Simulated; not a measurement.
# TiB2 (P6/mmm): equation of state

How stiff is TiB2 in PBE, and what volume does it want? The cell is scaled to several volumes.

Everything below comes from runs of the program. Logs are shortened: lines on timing, memory, paths and dates and some standing lists are left out, and cuts for length are marked.

### Step 1. The structure

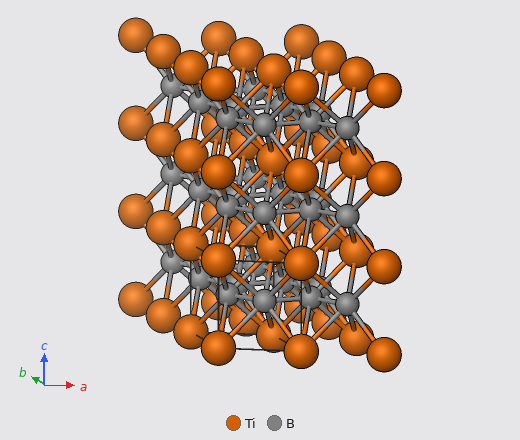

The structure, seen slightly off an axis (titanium orange, boron grey).

### Step 2. Single point, PBE, 8.04 Å³/atom (volume scaled by 0.94)

File input.yaml:

```yaml
crystal:
  lattice:
    - [2.9673622405, 0.0, 0.0]
    - [-1.4836811203, 2.5698110825, 0.0]
    - [0.0, 0.0, 3.1624957934]
  atoms:
    - { symbol: Ti, position: [0.0, 0.0, 0.0] }
    - { symbol: B, position: [0.6666666667, 0.3333333333, 0.5] }
    - { symbol: B, position: [0.3333333333, 0.6666666667, 0.5] }
hamiltonian:
  xc: pbe
  pseudopotentials: { kind: paw }
kpoints:
  mp_grid: { grid: [10, 10, 8] }
scf:
  occupations: { method: fermi_dirac, width: 0.05 }
output:
  forces: true
  stress: true
  eigenvalues: true
  write_density: true
  write_potential: true
  elf: true
  volumetric_format: npy
```

Potentials or basis: built-in PAW.

Command:

```
$ dft run input.yaml --threads 2 --pin off --max-ram 5120MiB --backend cpu --events-out ev --progress --plain --runs-dir out
```

The program printed:

```text
Warning: RAYON_NUM_THREADS=2 ignored (pool sized by the plan → 2); use --threads N
Engine: dft, x86_64-unknown-linux-gnu
Pseudopotentials: kind: paw
Pseudopotential: Ti, paw, valence charge 12, recommended cutoff 420 eV (normal), Ti.paw
Pseudopotential: B, paw, valence charge 3, recommended cutoff 420 eV (normal), B.paw
Functional definition: PBE
  parameter kappa = 0.804
  parameter beta = 0.06672455060314922
  exchange = pbe_x(kappa = kappa, mu = beta*pi^2/3)
  correlation = pbe_c(beta = beta)
Crystal: 3 atoms, lattice volume = 24.116 Å³
Basis set: ecut = 420 eV, 455 PW (Γ), exchange–correlation on 40×40×48 points (8 copies of the dense FFT grid, shifted against one another)
Bands: 13, of which v1, the nominal top of the filled ones, is band 9 counted from 1 (8 counted from 0)
Symmetry: 24 space group operations
Space group: P6/mmm (ITA 191), of the structure as read, at distance tolerance 2.9e-5 Å
k-points: 70 of 800
Non-local potential: Ti, projectors of the file, l = 0: 3, l = 1: 2, l = 2: 3, l = 3: 1
Non-local potential: B, projectors of the file, l = 0: 2, l = 1: 2, l = 2: 1
PAW form: soft (Blöchl's): semilocal exchange-correlation on the pseudo side does not see the compensation charge
PAW one-centre angular grid: Ti, 590 points (default); XC on 64 Gauss nodes
PAW one-centre angular grid: B, 110 points (default); XC on 64 Gauss nodes
Initial density: superposition of atomic densities (neutral atoms: chi_scale 0, normalization atom), corrected by the library's trained network
Initial wavefunctions: pseudopotential atomic-orbital guess
Functional: x = pbe(κ = 0.804, μ = 0.2195149727645171), c = pbe(β = 0.06672455060314922)
SCF iter   1: F=—  HF=-2814.605160 eV  |F-HF|=—  |Δ(HF+E_count)|=         —  Δρ=3.39e-3  dr2=2.21e-3  ethr=1.77e-3  ⟨swp⟩=4.6  Hψ=4361  notcnv=0
preconditioner: auto → none  [metal: Δε(μ)=0.016 eV  Ē_g=8.514 eV  σ=0.050 eV  W_gap=0.08  n_scr=8 (ndim 8)  ℏωp=23.9 eV  f_vac=0.000  D(μ)=0.81/eV (n_scr^D=8)  sad-step TF]
SCF iter   2: F=—  HF=-2814.604482 eV  |F-HF|=—  |Δ(HF+E_count)|=   6.78e-4  Δρ=1.82e-3  dr2=6.93e-4  ethr=1.23e-5  ⟨swp⟩=1.7  Hψ=1610  notcnv=0
SCF iter   3: F=—  HF=-2814.604321 eV  |F-HF|=—  |Δ(HF+E_count)|=   1.61e-4  Δρ=1.45e-4  dr2=4.92e-6  ethr=3.85e-6  ⟨swp⟩=2.8  Hψ=1468  notcnv=0
SCF iter   4: F=—  HF=-2814.604328 eV  |F-HF|=—  |Δ(HF+E_count)|=   7.16e-6  Δρ=3.18e-5  dr2=2.35e-7  ethr=2.73e-8  ⟨swp⟩=2.7  Hψ=1417  notcnv=0
iter 5 did not close the SCF: its close was put off for the readings that it lacked (scf_convergence_deferred on its scf_iter line)
SCF iter   5: F=-2814.604328 eV  HF=-2814.604328 eV  |F-HF|=2.43e-9  |Δ(HF+E_count)|=   4.62e-8  Δρ=4.40e-6  dr2=4.90e-9  ethr=1.31e-9  ⟨swp⟩=2.9  Hψ=1485  notcnv=0
SCF iter   6: F=-2814.604328 eV  HF=-2814.604328 eV  |F-HF|=5.14e-11  |Δ(HF+E_count)|=  3.18e-11  Δρ=6.52e-7  dr2=1.07e-10  ethr=2.72e-11  ⟨swp⟩=4.6  Hψ=4344  notcnv=0
SCF 1 converged in 6 iterations: F = -2814.604328 eV  dr2 = 1.07e-10
SCF converged after 6 iterations
Free energy (F): -2814.604328 eV
Harris-Foulkes:  -2814.604328 eV  (|F-HF|=5.14e-11)
Internal energy: -2814.598140 eV  (E = F + TS)
E sigma→0 (E₀):  -2814.601234 eV
Entropy (-TS):   -0.006188 eV (-2.063 meV/atom)
Fermi energy:    16.133937 eV
--- Per-component energies (eV) ---
  E_band       = -75.649147
  E_kinetic    = 381.420218
  E_local      = -751.459744  (includes V_loc(G=0)·N_el)
  E_nonlocal   = 29.229230
  E_hartree    = 323.340011
  E_xc         = -166.762164
  E_vxc        = -204.995434  (∫ρ·V_xc dr)
  E_paw        = -1205.087406  (= ΣΔE_a)
  E_vpaw       = -176.523524  (= ΣTr[D̂ρ^β])
  E_aug_tail   = 0.000112  (compensation charges beyond the density's cutoff)
  E_ewald      = -1425.278398
  E_smearing   = -0.006188  (= −TS)
  E_closure    = 0.000000  (closes the sum)
  Σ components = -2814.604328   (vs F -2814.604328, Δ=0.00e0)
--- Forces (eV/Å), atoms counted from 1 ---
  atom   1  Ti     0.00000000    -0.00000000     0.00000000
  atom   2  B      0.00000000     0.00000000     0.00000000
  atom   3  B     -0.00000000    -0.00000000     0.00000000
  max |Σ_I F_I| component: 5.55e-17 eV/Å
--- Stress (GPa, compression-positive) ---
       19.511055      -0.000000       0.000000
       -0.000000      19.511055       0.000000
        0.000000       0.000000      15.457665
  P = ⅓ Tr σ = 18.1599 GPa (181.599 kbar)
--- Band table (eV; the first three rows and the last of 70) ---
  k-point 0: bands = ["-40.5721", "-16.9426", "-16.5924", "-16.5924", "2.3481", "13.4559", "13.4559", "13.8486", "13.9292", "18.2809", "18.2809", "20.1489", "20.1489"]
  k-point 1: bands = ["-40.5692", "-16.9810", "-16.5894", "-16.5894", "2.5721", "12.2251", "13.6295", "13.6295", "15.3606", "17.7527", "17.7527", "19.7621", "19.7621"]
  k-point 2: bands = ["-40.5622", "-17.0725", "-16.5821", "-16.5821", "3.1886", "10.5108", "14.1392", "14.1392", "16.6232", "16.8760", "16.8760", "18.7740", "18.7740"]
  k-point 69: bands = ["-40.4739", "-17.0636", "-16.9486", "-16.8549", "6.8743", "7.8986", "10.3839", "12.7497", "13.0196", "18.9479", "20.4979", "20.7145", "21.0259"]
```

It took 0.83 s on 2 threads of Intel Xeon Platinum 8488C (Sapphire Rapids), shared host; peak memory 0.4 GiB.

What came out:

```
Free energy            : -2814.6043 eV
Pressure               : 18.2 GPa
Band gap on the k mesh : none (metal or under the smearing width)
```

### Step 3. Single point, PBE, 8.21 Å³/atom (volume scaled by 0.96)

Edit input.yaml of step 2 so:

```diff
@@ -2,5 +2,5 @@
   lattice:
-    - [2.9673622405, 0.0, 0.0]
-    - [-1.4836811203, 2.5698110825, 0.0]
-    - [0.0, 0.0, 3.1624957934]
+    - [2.9882598462, 0.0, 0.0]
+    - [-1.4941299231, 2.5879089399, 0.0]
+    - [0.0, 0.0, 3.1847676243]
   atoms:
@@ -20,5 +20 @@
   eigenvalues: true
-  write_density: true
-  write_potential: true
-  elf: true
-  volumetric_format: npy
```

Potentials or basis: built-in PAW.

Command:

```
$ dft run input.yaml --threads 2 --pin off --max-ram 5120MiB --backend cpu --events-out ev --progress --plain --runs-dir out
```

Run time: 0.64 s. Hardware: 2 threads of Intel Xeon Platinum 8488C (Sapphire Rapids), shared host; peak memory 0.4 GiB.

The run converged. Its results:

| Item | Value |
| --- | --- |
| Free energy | -2814.6519 eV |
| Pressure | 11.6 GPa |
| Band gap on the k mesh | none (metal or under the smearing width) |

### Step 4. Single point, PBE, 8.38 Å³/atom (volume scaled by 0.98)

Edit input.yaml of step 3 so:

```diff
@@ -2,5 +2,5 @@
   lattice:
-    - [2.9882598462, 0.0, 0.0]
-    - [-1.4941299231, 2.5879089399, 0.0]
-    - [0.0, 0.0, 3.1847676243]
+    - [3.0088691861, 0.0, 0.0]
+    - [-1.504434593, 2.6057571518, 0.0]
+    - [0.0, 0.0, 3.206732233]
   atoms:
```

Command:

```
$ dft run input.yaml --threads 2 --pin off --max-ram 5120MiB --backend cpu --events-out ev --progress --plain --runs-dir out
```

It took 0.65 s on 2 threads of Intel Xeon Platinum 8488C (Sapphire Rapids), shared host; peak memory 0.4 GiB.

Results (log left out):

- Free energy: -2814.6794 eV
- Pressure: 5.7 GPa
- Band gap on the k mesh: none (metal or under the smearing width)

### Step 5. Single point, PBE, 8.55 Å³/atom

Edit input.yaml of step 4 so:

```diff
@@ -2,5 +2,5 @@
   lattice:
-    - [3.0088691861, 0.0, 0.0]
-    - [-1.504434593, 2.6057571518, 0.0]
-    - [0.0, 0.0, 3.206732233]
+    - [3.0292, 0.0, 0.0]
+    - [-1.5146, 2.6233641531, 0.0]
+    - [0.0, 0.0, 3.2284]
   atoms:
@@ -20 +20,5 @@
   eigenvalues: true
+  write_density: true
+  write_potential: true
+  elf: true
+  volumetric_format: npy
```

Command:

```
$ dft run input.yaml --threads 2 --pin off --max-ram 5120MiB --backend cpu --events-out ev --progress --plain --runs-dir out
```

Run time: 0.86 s. Hardware: 2 threads of Intel Xeon Platinum 8488C (Sapphire Rapids), shared host; peak memory 0.41 GiB.

The run converged. Its results:

```yaml
Free_energy: -2814.6889 eV
Pressure: 0.3 GPa
Band_gap_on_the_k_mesh: none (metal or under the smearing width)
```

### Step 6. Single point, PBE, 8.72 Å³/atom (volume scaled by 1.02)

Edit input.yaml of step 5 so:

```diff
@@ -2,5 +2,5 @@
   lattice:
-    - [3.0292, 0.0, 0.0]
-    - [-1.5146, 2.6233641531, 0.0]
-    - [0.0, 0.0, 3.2284]
+    - [3.0492615118, 0.0, 0.0]
+    - [-1.5246307559, 2.640737932, 0.0]
+    - [0.0, 0.0, 3.2497807555]
   atoms:
@@ -20,5 +20 @@
   eigenvalues: true
-  write_density: true
-  write_potential: true
-  elf: true
-  volumetric_format: npy
```

Potentials or basis: built-in PAW.

Command:

```
$ dft run input.yaml --threads 2 --pin off --max-ram 5120MiB --backend cpu --events-out ev --progress --plain --runs-dir out
```

It took 0.66 s on 2 threads of Intel Xeon Platinum 8488C (Sapphire Rapids), shared host; peak memory 0.39 GiB.

The run converged. Its results:

```yaml
Free_energy: -2814.6820 eV
Pressure: -4.6 GPa
Band_gap_on_the_k_mesh: none (metal or under the smearing width)
```

### Step 7. Single point, PBE, 8.89 Å³/atom (volume scaled by 1.04)

Edit input.yaml of step 6 so:

```diff
@@ -2,5 +2,5 @@
   lattice:
-    - [3.0492615118, 0.0, 0.0]
-    - [-1.5246307559, 2.640737932, 0.0]
-    - [0.0, 0.0, 3.2497807555]
+    - [3.0690624661, 0.0, 0.0]
+    - [-1.534531233, 2.6578860614, 0.0]
+    - [0.0, 0.0, 3.2708838193]
   atoms:
```

Command:

```
$ dft run input.yaml --threads 2 --pin off --max-ram 5120MiB --backend cpu --events-out ev --progress --plain --runs-dir out
```

Wall time 0.66 s (2 threads of Intel Xeon Platinum 8488C (Sapphire Rapids), shared host); peak memory 0.41 GiB.

The run converged. Its results:

* Free energy: -2814.6602 eV
* Pressure: -9.0 GPa
* Band gap on the k mesh: none (metal or under the smearing width)

### Step 8. Single point, PBE, 9.06 Å³/atom (volume scaled by 1.06)

Edit input.yaml of step 7 so:

```diff
@@ -2,5 +2,5 @@
   lattice:
-    - [3.0690624661, 0.0, 0.0]
-    - [-1.534531233, 2.6578860614, 0.0]
-    - [0.0, 0.0, 3.2708838193]
+    - [3.0886111617, 0.0, 0.0]
+    - [-1.5443055808, 2.6748157284, 0.0]
+    - [0.0, 0.0, 3.2917180359]
   atoms:
```

Command:

```
$ dft run input.yaml --threads 2 --pin off --max-ram 5120MiB --backend cpu --events-out ev --progress --plain --runs-dir out
```

Wall time 0.66 s (2 threads of Intel Xeon Platinum 8488C (Sapphire Rapids), shared host); peak memory 0.4 GiB.

It converged, with:

| Property | Result |
| --- | --- |
| Free energy | -2814.6248 eV |
| Pressure | -13.0 GPa |
| Band gap on the k mesh | none (metal or under the smearing width) |

### Step 9. Equation of state, PBE

Potentials or basis: built-in PAW.

No new run: the results of the series are fitted here.

What came out:

- Equilibrium volume: 8.56 Å³/atom
- Bulk modulus at fixed shape and positions: 255 GPa
- Pressure derivative of the bulk modulus: 3.9

Energy against volume, from the lowest point:
```
volume (Å³/atom)  energy (meV/atom)
           8.039              28.20
           8.210              12.35
           8.381               3.16
           8.552               0.00
           8.723               2.31
           8.894               9.58
           9.065              21.36
```

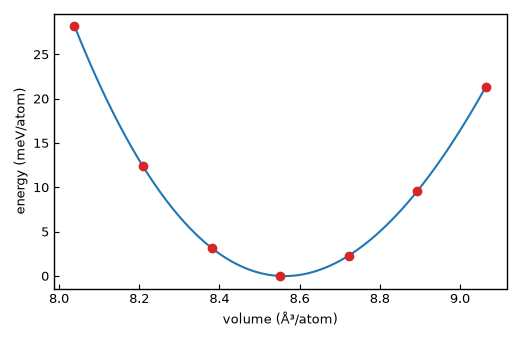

E(V) and its fit.

Caveat: the cell was scaled at fixed shape and fractional positions, which overstates the stiffness of a crystal with free parameters, most of all of layers and chains.
